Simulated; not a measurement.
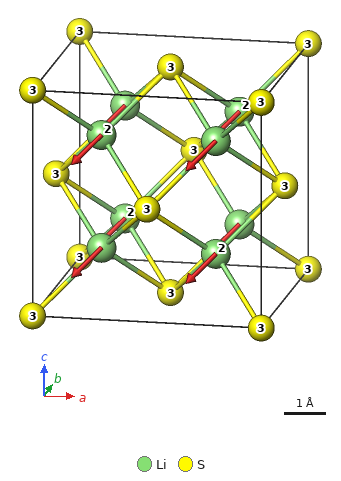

Energy scan for a crystal of Li₂S (Fm-3m), in which the whole Li sublattice is shifted rigidly, towards the nearest copy of atom 3 (S) at 2.472 Å, all else fixed. The picture shows the reference cell. The red arrows give the direction of positive displacement. A ball-and-stick model of the conventional cell (4 times the calculation's cell), seen slightly off an axis. Lengths and directions refer to the drawn axes.

The calculation used an electronic-structure code, DFT PBE, scalar-relativistic, plane waves, PAW. (plane-wave cutoff 420 eV; k-point mesh 8 × 8 × 8; occupations gaussian; smearing width 0.05 eV; no spin polarisation). Energies (free energies at the smearing named) are counted from the cell as listed in its source, which wasn't relaxed.

```xyz
3
Lattice="0.0000 2.8540 2.8540 2.8540 0.0000 2.8540 2.8540 2.8540 0.0000" Properties=species:S:1:pos:R:3 pbc="T T T"
Li    1.4270    1.4270    1.4270
Li    4.2810    4.2810    4.2810
S     0.0000    0.0000    0.0000
```

Predict the energy profile (the displacement: −0.1000, −0.0750, −0.0500, −0.0250, 0.0000, 0.0125, 0.0250, 0.0375, 0.0500, 0.0625, 0.0750, 0.0875, 0.1000 Å).

Answer.
```csv
displacement (Å),E − E(ref) (meV/cell)
−0.1000,18.2
−0.0750,10.2
−0.0500,4.5
−0.0250,1.1
0.0000,0.0
0.0125,0.3
0.0250,1.1
0.0375,2.5
0.0500,4.5
0.0625,7.1
0.0750,10.2
0.0875,13.9
0.1000,18.2
```

Points that are alike by symmetry were computed once.

Of the computed points the lowest is at the displacement 0.00 Å, 0.0 meV/cell. The end points stand at 18.2 meV/cell (−0.10 Å) and 18.2 meV/cell (0.10 Å). The curvature at zero is about 3.6 eV/Å² per cell. The well is symmetric. At the highest point the shortest interatomic distance is 2.37 Å, against 2.47 Å in the reference. The distortion takes the space group from Fm-3m to R3m.

As a plot (hollow markers are points alike by symmetry):

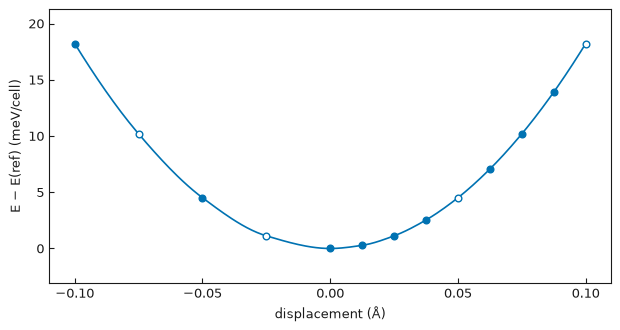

Timing: 9 of the runs behind this (PBE single point; inputs of 3 atoms) took 1.7 to 4.6 s of wall time each (median 3.3 s), on one thread of Arm Neoverse V1. Launch command: `dft run input.yaml --threads 1 --pin off --max-ram 2560MiB --backend cpu --events-out ev --progress --plain --runs-dir out`. The hosts were shared, so the times are rough. The program was a development build.
